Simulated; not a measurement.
# VO$_{2}$: single-point calculation (part 2 of 2)

Continued. System: VO$_{2}$ (P2/m, 6 atoms in the cell). Method: DFT PBE+U, scalar-relativistic, plane waves, PAW, Ueff = 3.25 eV on V d, spin-polarised; cutoff 420 eV, 6×10×6 k-mesh, Gaussian smearing of 0.02 eV, collinear spins. The structure derives from an entry of the Crystallography Open Database. It belongs to a series of runs on one base structure; here: the database's cell and atoms.

### The program's output, continued
```
SCF iter   1: F=—  HF=-8092.518733 eV  |F-HF|=—  |Δ(HF+E_count)|=         —  Δρ=1.44e-6 (↑1.44e-6 ↓8.60e-7)  dr2=2.75e-9  dr2_m=2.52e-10  M=2.000 μB ∫|m|=2.549 μB  ethr=5.50e-12  ⟨swp⟩=1.0  Hψ=65874  notcnv=0
preconditioner: auto → Resta (q_TF=auto, 2.645 Å⁻¹)  ε∞=9.6  [insulator: Δε(μ)=1.009 eV  Ē_g=9.521 eV  σ=0.020 eV  W_gap=1.00  n_scr=18 (ndim 8)  ℏωp=27.9 eV  f_vac=0.018  D(μ)=0.00/eV (n_scr^D=0)  ε∞_Penn≈9.6]
spin=Collinear: Resta preconditioning applied to the charge; magnetization (m = ρ↑ − ρ↓) channel mixes plain (no charge-response kernel on spin).
SCF iter   2: F=—  HF=-8092.518734 eV  |F-HF|=—  |Δ(HF+E_count)|=   6.25e-7  Δρ=8.50e-5 (↑8.50e-5 ↓5.23e-5)  dr2=1.03e-5  dr2_m=2.82e-7  M=2.000 μB ∫|m|=2.550 μB  ethr=2.00e-6  ⟨swp⟩=1.0  Hψ=41730  notcnv=0
SCF iter   3: F=—  HF=-8092.518732 eV  |F-HF|=—  |Δ(HF+E_count)|=   1.06e-6  Δρ=9.23e-6 (↑9.10e-6 ↓9.23e-6)  dr2=1.01e-7  dr2_m=2.06e-8  M=2.000 μB ∫|m|=2.550 μB  ethr=2.59e-8  ⟨swp⟩=1.0  Hψ=25024  notcnv=0
SCF iter   4: F=-8092.518733 eV  HF=-8092.518733 eV  |F-HF|=3.67e-10  |Δ(HF+E_count)|=   4.38e-7  Δρ=6.10e-7 (↑6.10e-7 ↓3.21e-7)  dr2=4.65e-10  dr2_m=4.00e-11  M=2.000 μB ∫|m|=2.549 μB  ethr=2.00e-10  ⟨swp⟩=1.0  Hψ=25024  notcnv=0
an SCF along what the orbitals of the run's state read of its open shells (or to have them read: on a GPU, or by another smearing), with 2 of the crystal's symmetry operations given up (184 k-points in place of 120), reached no lower state that the run goes on to. This is no proof of a minimum
SCF converged after 26 iterations
an eigenvalue changed by more than its tolerance at an iteration that met the thresholds in force, so the SCF went on 1 time: the last check found none over its tolerance
Magnetization: 2.0000 μB (26.0000 up, 24.0000 down)
Absolute magnetization: 2.5494 μB (∫|ρ↑−ρ↓|, with the PAW one-centre terms)
Spin contamination: 0.0396 ħ² per cell (⟨S²⟩ above its minimum at these occupations)
Per-site moments (μB) at R_I (Å): [(0.8381008216691409, 0.7478227448089269), (0.8258364003232973, 0.7522212039587526), (-0.06222670135685739, 0.7522212039587526), (-0.06222670135685743, 0.7522212039587527), (-0.05716098300193779, 0.747822744808927), (-0.05716098300193782, 0.7478227448089269)]
Free energy (F): -8092.518733 eV
Harris-Foulkes:  -8092.518733 eV  (|F-HF|=1.47e-9)
Internal energy: -8092.518733 eV  (E = F + TS)
E sigma→0 (E₀):  -8092.518733 eV
Fermi energy:    10.097505 eV
--- Per-component energies (eV) ---
  E_band       = -460.615662
  E_kinetic    = 1368.646900
  E_local      = -3552.833090  (includes V_loc(G=0)·N_el)
  E_nonlocal   = 91.121581
  E_hartree    = 1432.109381
  E_xc         = -555.122727
  E_vxc        = -706.032317  (∫ρ·V_xc dr)
  E_hubbard    = 5.182622  (on-site DFT+U / exact-exchange correction)
  E_vhub       = 0.152117  (the Hubbard potential's part of the band-sum identity)
  E_paw        = -2850.798633  (= ΣΔE_a)
  E_vpaw       = -525.899694  (= ΣTr[D̂ρ^β])
  E_aug_tail   = 0.010357  (compensation charges beyond the density's cutoff)
  E_ewald      = -4030.835125
  E_smearing   = -0.000000  (= −TS)
  E_closure    = -0.000000  (closes the sum)
  Σ components = -8092.518733   (vs F -8092.518733, Δ=0.00e0)
--- Forces (eV/Å), atoms counted from 1 ---
  atom   1  V      0.00000000     0.00000000     0.00000000
  atom   2  V      0.00000000     0.00000000     0.00000000
  atom   3  O      1.52107745     0.00000000    -1.06715136
  atom   4  O     -1.52107745     0.00000000     1.06715136
  atom   5  O     -0.48072850     0.00000000    -0.67245345
  atom   6  O      0.48072850     0.00000000     0.67245345
  max |Σ_I F_I| component: 1.11e-16 eV/Å
--- Stress (GPa, compression-positive) ---
       -0.360671       0.000000       5.835844
        0.000000      10.858529       0.000000
        5.835824       0.000000       0.572188
  P = ⅓ Tr σ = 3.6900 GPa (36.900 kbar)
--- Band table (eV; the first three rows and the last of 240) ---
  k-point 0 ↑: bands = ["-55.9308", "-55.7710", "-29.9534", "-29.7811", "-29.5686", "-29.5323", "-29.4187", "-29.4114", "-9.0174", "-7.4365", "-7.2415", "-7.0045", "2.8241", "3.5281", "4.2111", "5.9173", "6.4426", "6.5494", "6.7437", "7.3613", "7.5061", "7.8375", "8.9792", "9.0230", "9.1662", "9.5910", "10.7052", "10.9732", "11.0449", "12.3133", "12.8823", "14.1826"]
  k-point 1 ↑: bands = ["-55.9308", "-55.7710", "-29.9525", "-29.7803", "-29.5684", "-29.5335", "-29.4189", "-29.4126", "-8.9137", "-7.4295", "-7.3447", "-7.0611", "3.0346", "3.6540", "4.4130", "5.9611", "6.1401", "6.3320", "6.5953", "7.3111", "7.6589", "8.0525", "8.5674", "8.6777", "9.0475", "9.5351", "10.9520", "11.1709", "11.3093", "12.6128", "12.7526", "14.0615"]
  k-point 2 ↑: bands = ["-55.9307", "-55.7710", "-29.9507", "-29.7785", "-29.5681", "-29.5360", "-29.4192", "-29.4149", "-8.6209", "-7.7244", "-7.3423", "-7.1566", "3.5449", "3.9797", "5.0255", "5.5686", "5.6229", "6.0595", "6.6818", "7.1538", "7.2875", "8.1137", "8.1562", "8.4750", "8.9222", "9.2952", "11.3985", "11.5715", "11.7903", "12.3799", "13.3741", "13.7730"]
  k-point 119 ↓: bands = ["-54.7806", "-54.6437", "-29.3680", "-29.2219", "-28.3989", "-28.3264", "-28.1290", "-27.9980", "-7.6923", "-7.5221", "-7.3761", "-7.2294", "4.3051", "4.3446", "4.4878", "4.5376", "5.8216", "6.0073", "6.3283", "6.4302", "7.6804", "8.0362", "8.8828", "8.9505", "12.1655", "12.3373", "12.3946", "12.4476", "14.1483", "14.1619", "14.2779", "14.7281"]
Occupation matrices written to [file]
--- Löwdin populations: 6 sites ---
  site symbol       q [e]    m [muB]
     0      V     11.5278     1.1599
     1      V     11.5317     1.1308
     2      O      6.6992    -0.0792
     3      O      6.6992    -0.0792
     4      O      6.6826    -0.0738
     5      O      6.6826    -0.0738
  spilling = 0.003538 (of n_electrons = 50.000000)
```

### File populations.tsv
```
# site	symbol	l	j	q_up	q_dn
# orbitals = lowdin
# n_electrons = 50.000000
# spilling = 0.003538
# projection_atom_V: [Ne] 3s2 3p6 3d3 4s2
# projection_atom_O: [He] 2s2 2p4
0	V	0_3S	-	0.994378	0.994584
0	V	0_4S	-	0.204968	0.194791
0	V	1_3P	-	2.994700	2.994719
0	V	2_3D	-	2.149803	0.999900
1	V	0_3S	-	0.994136	0.994291
1	V	0_4S	-	0.201395	0.191609
1	V	1_3P	-	2.994243	2.994394
1	V	2_3D	-	2.141496	1.020167
2	O	0_2S	-	0.892883	0.894073
2	O	1_2P	-	2.417104	2.495156
3	O	0_2S	-	0.892883	0.894073
3	O	1_2P	-	2.417104	2.495156
4	O	0_2S	-	0.886185	0.887424
4	O	1_2P	-	2.418194	2.490751
5	O	0_2S	-	0.886185	0.887424
5	O	1_2P	-	2.418194	2.490751
```

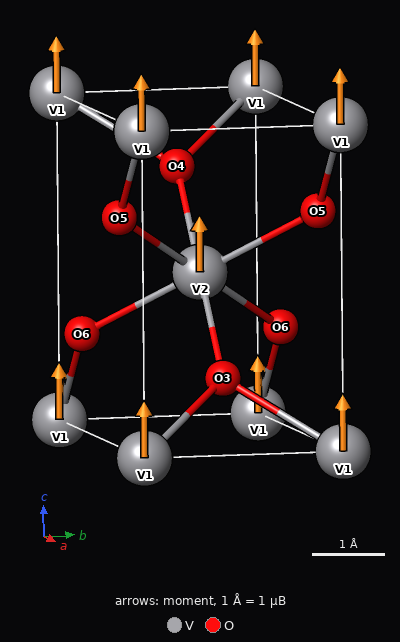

Figure 1. Magnetic moments of the sites as orange arrows (ball-and-stick view of the cell of the calculation, seen slightly off an axis; atoms are numbered from 1 in the order of the input); small moments hardly show. The run is collinear, so the axis drawn is arbitrary. Site moments: V1 (0.84 μB); V2 (0.83 μB); all 4 O atoms (−0.06 μB). They are counted near the atoms and needn't add up to the moment of the cell.

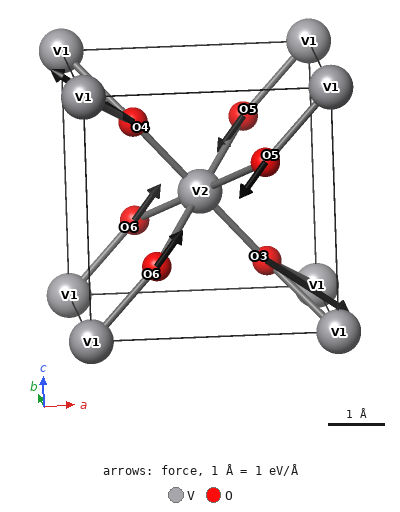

Figure 2. Forces on the atoms as black arrows (ball-and-stick view of the cell of the calculation, seen at an oblique angle; atoms are numbered from 1 in the order of the input). The largest act on O3, O4 (1.86 eV/Å); O5, O6 (0.83 eV/Å). The geometry is not a stationary point of this energy.

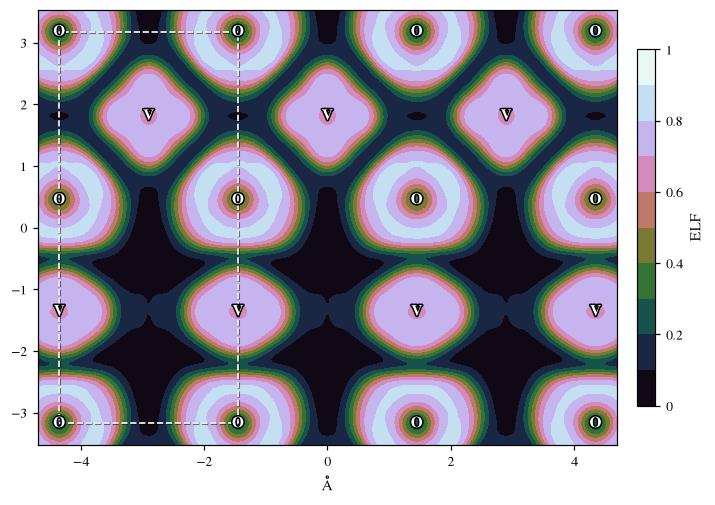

Figure 3. Electron localisation function on the (101̄) plane of the conventional cell. V–O (1.81 Å): the ELF is about 0.25 at the midpoint. V–O (1.99 Å): the ELF is about 0.20 at the midpoint. The strong features right at V lie inside the PAW spheres (semicore, d or f shells) and say nothing about bonding. The plotted fields are those of the smooth pseudo-waves, so they aren't physical inside the PAW spheres.

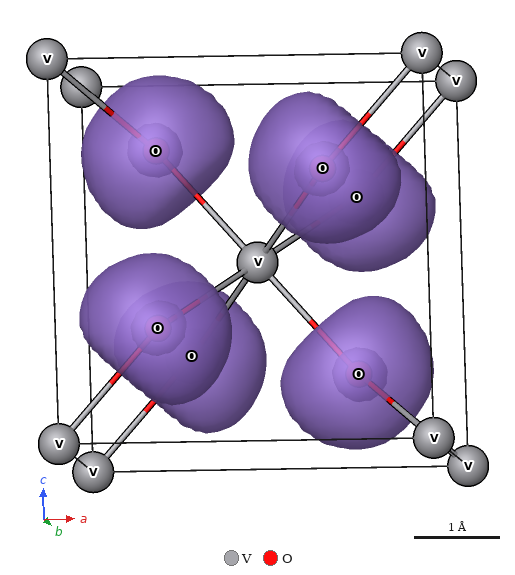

Figure 4. Isosurface of the ELF at 0.65 (purple), seen at an oblique angle. Only the valence region is drawn (cores and ρ < 0.01 e/Å³ removed). Sticks mark near contacts. The outline is the cell set on symmetry axes. Along the contacts the grid gives the following. V–O (1.81 Å): the ELF is about 0.25 at the midpoint. V–O (1.99 Å): the ELF is about 0.20 at the midpoint.

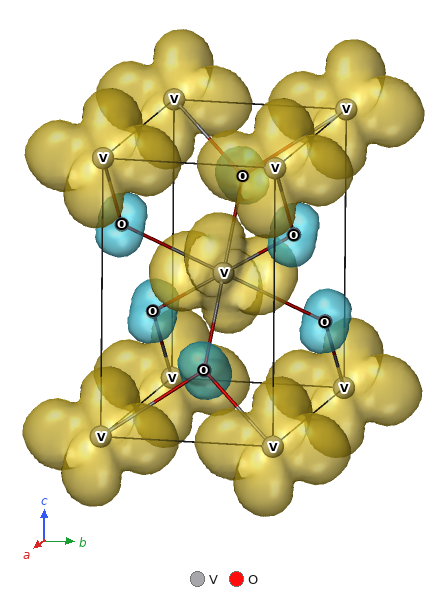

Figure 5. Isosurfaces of the magnetisation density (up minus down) at +0.05 (yellow) and −0.05 e/Å³ (cyan), seen slightly off an axis. Sticks mark near contacts. The outline is the cell set on symmetry axes. The cell of the calculation (6 atoms) carries 2.0 μB net.

This output came from the following input.

### The input
```yaml
crystal:
  lattice:
    - [4.506, 0.0, 0.0]
    - [0.0, 2.899, 0.0]
    - [-0.14422, 0.0, 4.61475]
  atoms:
    - { symbol: V, position: [0.0, 0.0, 0.0], spin: 0.95 }
    - { symbol: V, position: [0.5, 0.5, 0.5], spin: 0.95 }
    - { symbol: O, position: [0.761, 0.5, 0.206] }
    - { symbol: O, position: [0.239, 0.5, 0.794] }
    - { symbol: O, position: [0.726, 0.0, 0.704] }
    - { symbol: O, position: [0.274, 0.0, 0.296] }
basis:
  ecutwfc: 420
kpoints:
  mp_grid: { grid: [6, 10, 6] }
hamiltonian:
  xc: pbe
  hubbard: { sites: [{ species: V, l: d, u_eff: 3.25 }] }
scf:
  occupations: { method: gaussian, width: 0.02 }
output:
  forces: true
  stress: true
  eigenvalues: true
  populations: true
  write_density: true
  write_potential: true
  elf: true
  volumetric_format: npy
magnetization:
  spin_polarized: true
```

Run as:
```bash
dft run input.yaml --threads 1 --pin off --max-ram 2560MiB --backend cpu --events-out ev --progress --plain --runs-dir out
```

### Summary

| quantity | value |
| --- | --- |
| outcome | converged |
| space group (tolerance 0.01 Å) | P2/m (10) |
| electrons treated | 50 |
| free energy | −8092.5187 eV |
| Fermi energy | 10.098 eV |
| gap on the k-point mesh | 1.01 eV |
| net moment of the cell | 2.00 μB |
| integrated absolute moment | 2.55 μB |
| pressure | 3.69 GPa |
| largest force (length of the vector) | 1.858 eV/Å |
| hardware | 1 thread of Intel Xeon (Granite Rapids), 32 GiB of memory available, shared host |
| wall time | 3.4 min |
| peak memory | 2 GiB |

### Notes

The electronic state found may not be the lowest one.
